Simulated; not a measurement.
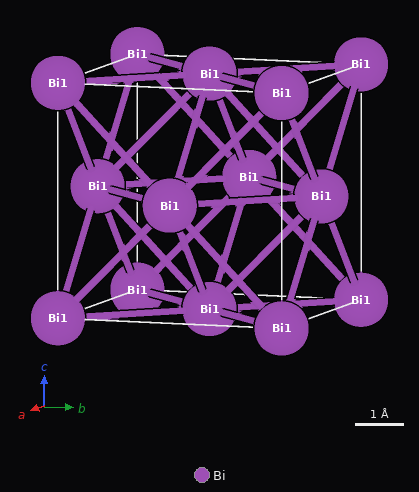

The structure as given in the input (ball-and-stick view of the cell 4 times as large as that of the calculation, set on its symmetry axes, seen slightly off an axis; atoms are numbered from 1 in the order of the input). Near neighbours in the crystal (not all of them lie inside the picture): Bi has 12 Bi at 3.55 Å.

## What a change does: single-point calculation on Bi

System: Bi (Fm-3m, 1 atom in the cell).
Method of run A: DFT PBE, scalar-relativistic, plane waves, PAW, no spin polarisation.

The structure was made by swapping elements on the sites of another compound; it need not be a known phase. Text and figures count atoms from 1; the logs count them from 0 in places.

## Input file, run A
```yaml
crystal:
  lattice:
    - [0.0, 2.5115214761, 2.5115214761]
    - [2.5115214761, 0.0, 2.5115214761]
    - [2.5115214761, 2.5115214761, 0.0]
  atoms:
    - { symbol: Bi, position: [0.0, 0.0, 0.0] }
basis:
  ecutwfc: 420
kpoints:
  mp_grid: { grid: [6, 6, 6] }
hamiltonian:
  xc: pbe
scf:
  occupations: { method: gaussian, width: 0.1 }
output:
  forces: true
  stress: true
  eigenvalues: true
```

Launched with:
```bash
dft run input.yaml --threads 1 --pin off --max-ram 1331MiB --backend cpu --events-out ev --progress --plain --runs-dir out
```

Hardware: 1 thread of an x86-64 CPU, shared host.

## Output, shortened to warnings, some set-up lines, iterations and results (run A)
```
Basis set: ecut = 420 eV, 609 PW (Γ), exchange–correlation on 48×48×48 points (8 copies of the dense FFT grid, shifted against one another)
Symmetry: 48 space group operations
k-points: 16 of 216
Initial density: superposition of atomic densities (neutral atoms: chi_scale 0, normalization atom), corrected by the library's trained network
[...]
SCF iter   1: F=—  HF=-12396.415180 eV  |F-HF|=—  |Δ(HF+E_count)|=         —  Δρ=1.01e-3  dr2=2.16e-4  ethr=1.77e-3  ⟨swp⟩=5.1  Hψ=1100  notcnv=0
SCF iter   2: F=—  HF=-12396.414669 eV  |F-HF|=—  |Δ(HF+E_count)|=   5.11e-4  Δρ=4.75e-4  dr2=4.60e-5  ethr=1.44e-6  ⟨swp⟩=2.2  Hψ=441  notcnv=0
SCF iter   3: F=—  HF=-12396.414684 eV  |F-HF|=—  |Δ(HF+E_count)|=   1.49e-5  Δρ=2.44e-4  dr2=1.02e-5  ethr=3.07e-7  ⟨swp⟩=2.9  Hψ=310  notcnv=0
SCF iter   4: F=—  HF=-12396.414699 eV  |F-HF|=—  |Δ(HF+E_count)|=   1.54e-5  Δρ=4.30e-5  dr2=4.96e-7  ethr=6.82e-8  ⟨swp⟩=2.2  Hψ=237  notcnv=0
SCF iter   5: F=-12396.414699 eV  HF=-12396.414699 eV  |F-HF|=4.01e-8  |Δ(HF+E_count)|=   2.51e-7  Δρ=1.16e-5  dr2=3.56e-8  ethr=3.31e-9  ⟨swp⟩=2.0  Hψ=278  notcnv=0
SCF iter   6: F=-12396.414699 eV  HF=-12396.414699 eV  |F-HF|=1.82e-12  |Δ(HF+E_count)|=   1.96e-8  Δρ=4.71e-7  dr2=3.97e-11  ethr=2.37e-10  ⟨swp⟩=4.7  Hψ=845  notcnv=0
SCF 1 converged in 6 iterations: F = -12396.414699 eV  dr2 = 3.97e-11
SCF converged after 6 iterations
Free energy (F): -12396.414699 eV
Harris-Foulkes:  -12396.414699 eV  (|F-HF|=1.82e-12)
Internal energy: -12396.407870 eV  (E = F + TS)
E sigma→0 (E₀):  -12396.411284 eV
Entropy (-TS):   -0.006829 eV (-6.829 meV/atom)
Fermi energy:    11.791385 eV
--- Per-component energies (eV) ---
  E_band       = -86.235446
  E_kinetic    = 301.657535
  E_local      = -1412.521713  (includes V_loc(G=0)·N_el)
  E_nonlocal   = 559.996275
  E_hartree    = 447.394323
  E_xc         = -151.347437
  E_vxc        = -144.285176  (∫ρ·V_xc dr)
  E_paw        = -10662.942152  (= ΣΔE_a)
  E_vpaw       = -285.870777  (= ΣTr[D̂ρ^β])
  E_aug_tail   = -0.000426  (compensation charges beyond the density's cutoff)
  E_ewald      = -1478.644274
  E_smearing   = -0.006829  (= −TS)
  E_closure    = 0.000000  (closes the sum)
  Σ components = -12396.414699   (vs F -12396.414699, Δ=0.00e0)
--- Forces (eV/Å), atoms counted from 1 ---
  atom   1  Bi    -0.00000000     0.00000000    -0.00000000
  max |Σ_I F_I| component: 2.96e-31 eV/Å
--- Stress (GPa, compression-positive) ---
       -0.093706      -0.000000       0.000000
       -0.000000      -0.093706       0.000000
        0.000000      -0.000000      -0.093706
  P = ⅓ Tr σ = -0.0937 GPa (-0.937 kbar)
```

Run B used a changed input.

## The two runs side by side

| quantity | run A | run B |
| --- | --- | --- |
| outcome | converged | converged |
| free energy per atom (eV) | −12396.4147 | −12396.3626 |
| energy per atom, smearing taken to zero (eV) | −12396.4113 | −12396.3607 |
| gap on the mesh (eV) | 0.00 | 0.00 |
| pressure (GPa) | −0.09 | 0.31 |
| largest force (eV/Å) | 0.000 | 0.000 |
| SCF iterations | 6 | 6 |
| irreducible k-points | 16 | 104 |
| plane waves at Γ | 609 | 609 |
| wall time (shared host) | 1.4 s | 5.6 s |

Which change of the input explains these differences?

The change (lines with − go, lines with + come):
```diff
-  mp_grid: { grid: [6, 6, 6] }
+  mp_grid: { grid: [14, 14, 14] }
+  populations: true
```

The free energy of run B is 52.1 meV per atom higher, which measures how much it depends on this numerical setting. The pressure goes from −0.09 to 0.31 GPa. The number of SCF iterations is the same. The irreducible k-points go from 16 to 104.

## Output, shortened to warnings, some set-up lines, iterations and results (run B)
```
Basis set: ecut = 420 eV, 609 PW (Γ), exchange–correlation on 48×48×48 points (8 copies of the dense FFT grid, shifted against one another)
Symmetry: 48 space group operations
k-points: 104 of 2744
Initial density: superposition of atomic densities (neutral atoms: chi_scale 0, normalization atom), corrected by the library's trained network
[...]
SCF iter   1: F=—  HF=-12396.363056 eV  |F-HF|=—  |Δ(HF+E_count)|=         —  Δρ=1.00e-3  dr2=2.35e-4  ethr=1.77e-3  ⟨swp⟩=5.1  Hψ=7101  notcnv=0
SCF iter   2: F=—  HF=-12396.362584 eV  |F-HF|=—  |Δ(HF+E_count)|=   4.72e-4  Δρ=5.00e-4  dr2=4.44e-5  ethr=1.57e-6  ⟨swp⟩=2.4  Hψ=2898  notcnv=0
SCF iter   3: F=—  HF=-12396.362623 eV  |F-HF|=—  |Δ(HF+E_count)|=   3.90e-5  Δρ=2.01e-4  dr2=8.16e-6  ethr=2.96e-7  ⟨swp⟩=1.9  Hψ=1334  notcnv=0
SCF iter   4: F=-12396.362633 eV  HF=-12396.362633 eV  |F-HF|=4.11e-8  |Δ(HF+E_count)|=   9.87e-6  Δρ=2.02e-5  dr2=6.39e-8  ethr=5.44e-8  ⟨swp⟩=2.2  Hψ=1466  notcnv=0
SCF iter   5: F=-12396.362633 eV  HF=-12396.362633 eV  |F-HF|=8.09e-10  |Δ(HF+E_count)|=   1.93e-8  Δρ=2.36e-6  dr2=9.48e-10  ethr=4.26e-10  ⟨swp⟩=2.1  Hψ=1947  notcnv=0
SCF iter   6: F=-12396.362633 eV  HF=-12396.362633 eV  |F-HF|=2.91e-11  |Δ(HF+E_count)|=  4.91e-10  Δρ=2.99e-7  dr2=1.82e-11  ethr=6.32e-12  ⟨swp⟩=4.1  Hψ=5271  notcnv=0
SCF 1 converged in 6 iterations: F = -12396.362633 eV  dr2 = 1.82e-11
SCF converged after 6 iterations
Free energy (F): -12396.362633 eV
Harris-Foulkes:  -12396.362633 eV  (|F-HF|=2.91e-11)
Internal energy: -12396.358707 eV  (E = F + TS)
E sigma→0 (E₀):  -12396.360670 eV
Entropy (-TS):   -0.003925 eV (-3.925 meV/atom)
Fermi energy:    11.586498 eV
--- Per-component energies (eV) ---
  E_band       = -86.103813
  E_kinetic    = 301.754415
  E_local      = -1412.625317  (includes V_loc(G=0)·N_el)
  E_nonlocal   = 559.979699
  E_hartree    = 447.469499
  E_xc         = -151.380264
  E_vxc        = -144.324770  (∫ρ·V_xc dr)
  E_paw        = -10662.912039  (= ΣΔE_a)
  E_vpaw       = -285.826249  (= ΣTr[D̂ρ^β])
  E_aug_tail   = -0.000426  (compensation charges beyond the density's cutoff)
  E_ewald      = -1478.644274
  E_smearing   = -0.003925  (= −TS)
  E_closure    = 0.000000  (closes the sum)
  Σ components = -12396.362633   (vs F -12396.362633, Δ=0.00e0)
--- Forces (eV/Å), atoms counted from 1 ---
  atom   1  Bi    -0.00000000     0.00000000    -0.00000000
  max |Σ_I F_I| component: 2.47e-31 eV/Å
--- Stress (GPa, compression-positive) ---
        0.310508      -0.000000      -0.000000
       -0.000000       0.310508      -0.000000
        0.000000      -0.000000       0.310508
  P = ⅓ Tr σ = 0.3105 GPa (3.105 kbar)
--- Löwdin populations: 1 site ---
  site symbol       q [e]
     0     Bi     14.9509
  spilling = 0.003274 (of n_electrons = 15.000000)
```

For both runs: Spin–orbit coupling is left out, which matters for Bi.
